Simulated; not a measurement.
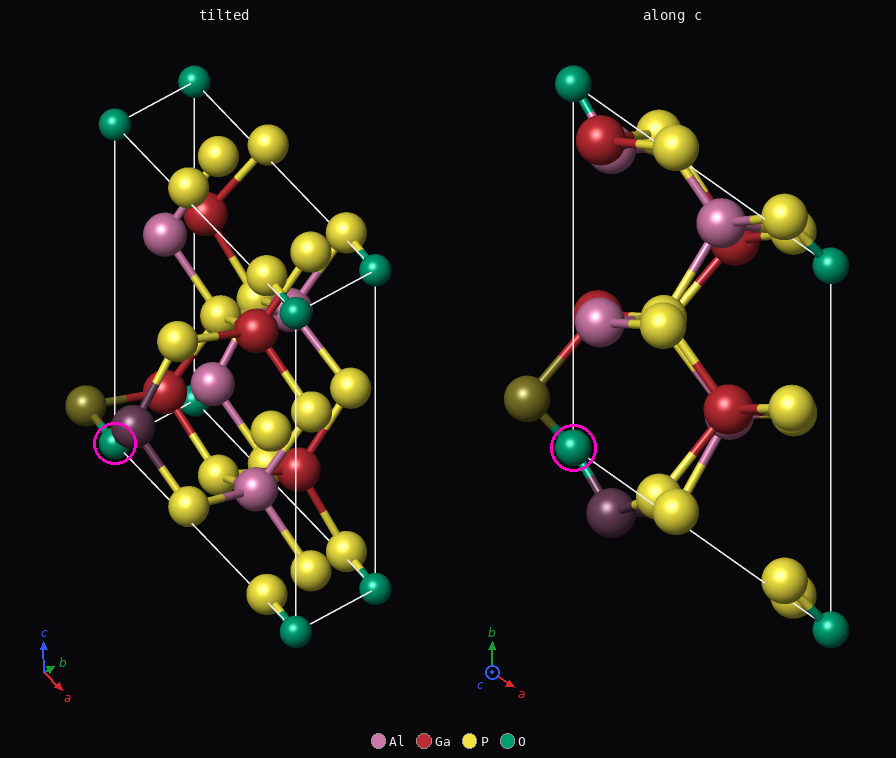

The figure gives a ball-and-stick picture of the atoms, viewed slightly off an axis and along the c axis. The frame is the simulation cell; atoms at its boundary are shown with their periodic copies. The neighbours of the ringed atom that lie outside the box are added in fainter colours.

Sticks mark Al–O up to 2.43 Å, Al–P up to 2.96 Å, Ga–P up to 2.98 Å, O–P up to 2.01 Å (cut-off distances).

The composition is Al$_{4}$Ga$_{4}$P$_{8}$O.

**Give the coordination environment of Ga.**

Four P in a distorted tetrahedral arrangement.

**What element is marked by the ring, and how is it coordinated?**

It is the only oxygen atom in the cell, bonded to one Al and one P in a bent arrangement.

**How far does the bonding extend?**

The bonds build a three-dimensional framework.

The model was built from a structure listed in the Materials Project, repeated into a supercell with a point defect put in. Later steps of the study changed the cell or its atoms. A calculation with the program used it as input.

Time and hardware: a run of the PBE path search behind this (17 atoms in its input) took 7.3 min of wall time on 4 threads of AMD EPYC 7R43 (Zen 3), with a peak memory of 2 GiB. The host was shared, so the time is rough. The program was a development build.
